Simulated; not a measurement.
## Electronic structure of Ga23N24 (cell with a defect) in real space

Input

```
crystal:
  lattice:
    - [3.2184289061, -5.5744823859, -5.2430304973]
    - [-6.4368578122, 0.0, -5.2430304973]
    - [3.2184289061, 5.5744823859, -5.2430304973]
  atoms:
    - { symbol: Ga, position: [0.0008626848, 0.1673585323, 0.8346405006] }
    - { symbol: Ga, position: [0.6655659642, 0.3342809268, -0.0017349861] }
    - { symbol: Ga, position: [0.1645143096, 0.8320232699, 0.0016033608] }
    - { symbol: Ga, position: [0.1678533697, 0.3310072031, 0.4993097588] }
    - { symbol: Ga, position: [0.8328841827, 0.00083049, 0.1678981896] }
    - { symbol: Ga, position: [0.5013679487, 0.6645256187, 0.8334968808] }
    - { symbol: Ga, position: [0.8343367833, 0.5005537311, 0.6667145014] }
    - { symbol: Ga, position: [0.4980473333, 0.1661448294, 0.3351041433] }
    - { symbol: Ga, position: [0.3341244356, -0.0006331655, 0.6680904534] }
    - { symbol: Ga, position: [-0.0002609398, 0.6678360839, 0.3318583699] }
    - { symbol: Ga, position: [0.6668909965, 0.833389722, 0.5007394427] }
    - { symbol: Ga, position: [0.6659531398, 0.500861931, 0.334281577] }
    - { symbol: Ga, position: [0.3361361478, 0.1649855591, 0.002026598] }
    - { symbol: Ga, position: [-0.0014317137, 0.3347838313, 0.1698771406] }
    - { symbol: Ga, position: [0.5005028838, 0.8324127001, 0.1681752672] }
    - { symbol: Ga, position: [0.5001906727, 0.3331340285, 0.6672305241] }
    - { symbol: Ga, position: [0.1666796928, -7.3108e-05, 0.3339617533] }
    - { symbol: Ga, position: [0.8334352695, 0.6666942086, 0.0004533517] }
    - { symbol: Ga, position: [0.1683235368, 0.5026448045, 0.8322194998] }
    - { symbol: Ga, position: [0.8329519981, 0.1670955814, 0.5014872181] }
    - { symbol: Ga, position: [0.667681781, -0.0006256321, 0.8344809721] }
    - { symbol: Ga, position: [0.3344244506, 0.6670045658, 0.4997295485] }
    - { symbol: Ga, position: [0.0006650927, 0.8341835462, 0.666687226] }
    - { symbol: "N", position: [0.5413282288, 0.7077651196, 0.3750860581] }
    - { symbol: "N", position: [0.194521306, 0.3609927789, 0.0282179171], spin: 0.25 }
    - { symbol: "N", position: [0.8742080196, 0.5426185702, 0.2084838677] }
    - { symbol: "N", position: [0.3746786816, 0.0406361322, 0.209870418] }
    - { symbol: "N", position: [0.3761850391, 0.5411728767, 0.707941694] }
    - { symbol: "N", position: [0.0405960416, 0.207103871, 0.3754103473] }
    - { symbol: "N", position: [0.7088602177, 0.8745707039, 0.0423880193] }
    - { symbol: "N", position: [0.0405984122, 0.7081276961, 0.8743510478] }
    - { symbol: "N", position: [0.7081169107, 0.3750135885, 0.5426588913] }
    - { symbol: "N", position: [0.5416432217, 0.2070428059, 0.8743904238] }
    - { symbol: "N", position: [0.2085663975, 0.8753536697, 0.5418554139] }
    - { symbol: "N", position: [0.8750582602, 0.0415310444, 0.7088851795] }
    - { symbol: "N", position: [0.5614039841, 0.3618125454, 0.2122086312], spin: 0.25 }
    - { symbol: "N", position: [0.2079520051, 0.0404186589, 0.8749181994] }
    - { symbol: "N", position: [0.8739825808, 0.2076517302, 0.0417621651] }
    - { symbol: "N", position: [0.3784134745, 0.7278052965, 0.0291580299], spin: 0.25 }
    - { symbol: "N", position: [0.3746402638, 0.2069754903, 0.5427197987] }
    - { symbol: "N", position: [0.0404926406, 0.8754614297, 0.2083963602] }
    - { symbol: "N", position: [0.708992413, 0.5410836753, 0.8743264606] }
    - { symbol: "N", position: [0.0411684542, 0.3744455819, 0.7077069081] }
    - { symbol: "N", position: [0.7080295387, 0.0406170952, 0.376128657] }
    - { symbol: "N", position: [0.5423207712, 0.8744992724, 0.7079615519] }
    - { symbol: "N", position: [0.1954150736, 0.5449259946, 0.3951016294], spin: 0.25 }
    - { symbol: "N", position: [0.874137535, 0.7087926425, 0.5418234255] }
  host:
    lattice:
      - [3.2184289061, 0.0, 0.0]
      - [-1.6092144531, 2.787241193, 0.0]
      - [0.0, 0.0, 5.2430304973]
    atoms:
      - { symbol: Ga, position: [0.3333333333, 0.6666666667, -0.0008683118] }
      - { symbol: Ga, position: [0.6666666667, 0.3333333333, 0.4991316882] }
      - { symbol: "N", position: [0.3333333333, 0.6666666667, 0.3758683118] }
      - { symbol: "N", position: [0.6666666667, 0.3333333333, 0.8758683118] }
basis:
  ecutwfc: 420
  xc_grid: 2
kpoints:
  mp_grid: { grid: [2, 2, 2], shift: [0.5, 0.5, 0.5] }
hamiltonian:
  xc: pbe
scf:
  occupations: { method: gaussian, width: 0.01 }
output:
  forces: true
  stress: false
  eigenvalues: true
  populations: true
  charged_corrections:
    defect_position: [0.33362277, 0.50028944, 0.1669561]
    epsilon: [[10.4942, 0.0, 0.0], [0.0, 10.4942, 0.0], [0.0, 0.0, 11.6904]]
  write_density: true
  write_potential: true
  elf: true
  volumetric_format: npy
magnetization:
  spin_polarized: true
relax:
  adjacent_minimum: "off"
  f_tol: 0.025
  max_steps: 60
```

Launched as:

```sh
dft run input.yaml --threads 8 --pin off --max-ram 22528MiB --backend cpu --events-out ev --progress --plain --runs-dir out
```

The fields are those of the relaxed geometry.

Spin-polarised.

Level of theory: DFT PBE, scalar-relativistic, plane waves, PAW.

The density is the valence pseudo-density of a PAW calculation; it isn't the true density close to the nuclei.

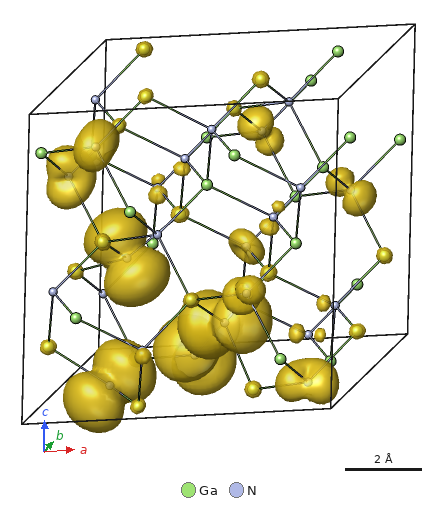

Figure 1. Isosurfaces of the magnetisation density (up minus down) at +0.02 (yellow) and −0.02 e/Å³ (cyan), seen slightly off an axis. Sticks mark near contacts.

**Which atoms carry the moments, and with what signs?**

The largest spin moments sit on N: +0.4 μB (×4) in one cell of 47 atoms: parallel moments (a ferromagnetic arrangement) in this solution. The cell of the calculation (47 atoms) carries 3.0 μB of net spin moment. Only one sign reaches the isovalue.

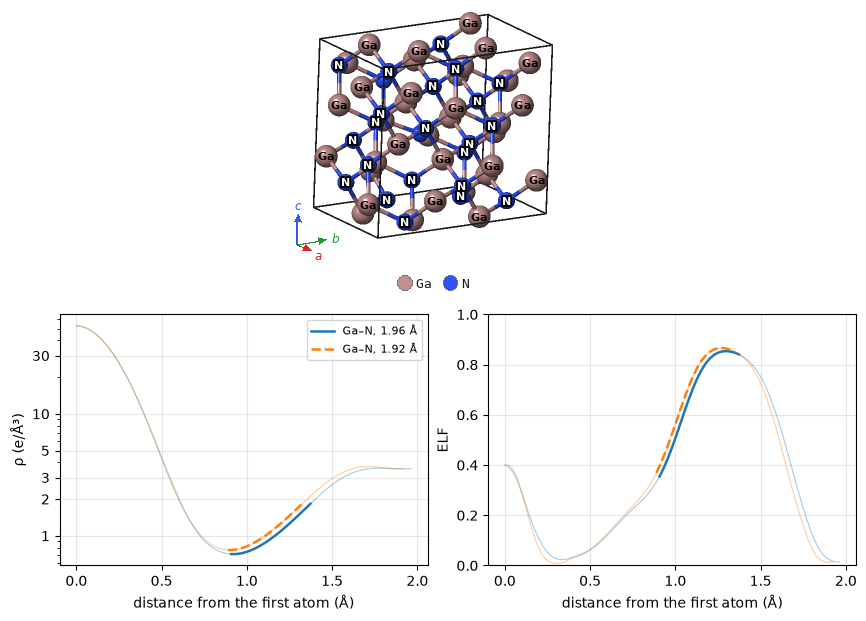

Figure 2. Valence charge density (pseudo) and ELF along straight lines between neighbouring atoms. Thin, pale parts lie inside the atomic spheres. The structure is drawn too.

**What can be read from the curves?**

Ga–N (1.96 Å): the density is about 0.73 e/Å³ at the midpoint; the ELF peaks at about 0.85 in the valence shell of N, 0.7 Å from its nucleus, and is about 0.45 at the midpoint.
Ga–N (1.92 Å): ρ is about 0.78 e/Å³ halfway; the ELF peaks at about 0.85 in the valence shell of N, 0.6 Å from its nucleus, and is about 0.50 at the midpoint.

**Metal or insulator at this level of theory?**

It is gapped, with a Kohn–Sham gap of 0.59 eV on the k-point mesh, an upper bound to the gap of this method.

The PBE relaxation behind this (47 atoms in its input) took 87 s on 8 threads of Arm Neoverse V2, with a peak memory of 5.2 GiB. The machine was shared, so the time is rough. The program was a development build.
